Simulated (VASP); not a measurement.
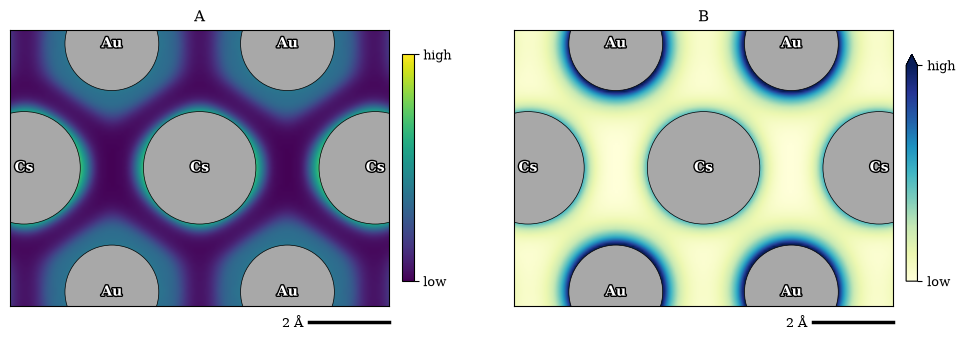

CsAu: 2 fields on the (011̄) plane of the conventional cell, with unlabelled colour scales. Grey discs cover the atomic cores.

Space group Pm-3m.

The calculation used Kohn-Sham DFT of a periodic cell, PBE, VASP PAW PBE potentials, recommended in VASP 6.6.1.

```
Cs Au
1.0
     4.37288    0.00000    0.00000
     0.00000    4.37288    0.00000
     0.00000    0.00000    4.37288
Cs Au
1 1
Direct
  0.50000 0.50000 0.50000
  0.00000 0.00000 0.00000
```

Match the panels to the quantities (electron localisation function and valence pseudo-density).

Panel A: electron localisation function. Panel B: valence pseudo-density. From the grid: Cs–Au (3.79 Å): ρ is about 0.06 e/Å³ halfway; the ELF is about 0.05 at the midpoint; no shared electron pair shows on this line.

The PBE single point behind this (2 atoms in its input) needed 9.9 s of wall time on one MPI rank of Intel Xeon 6975P-C (Granite Rapids). Launch command: `mpirun -np 1 vasp_std > vasp.out`. The host was shared with other jobs.
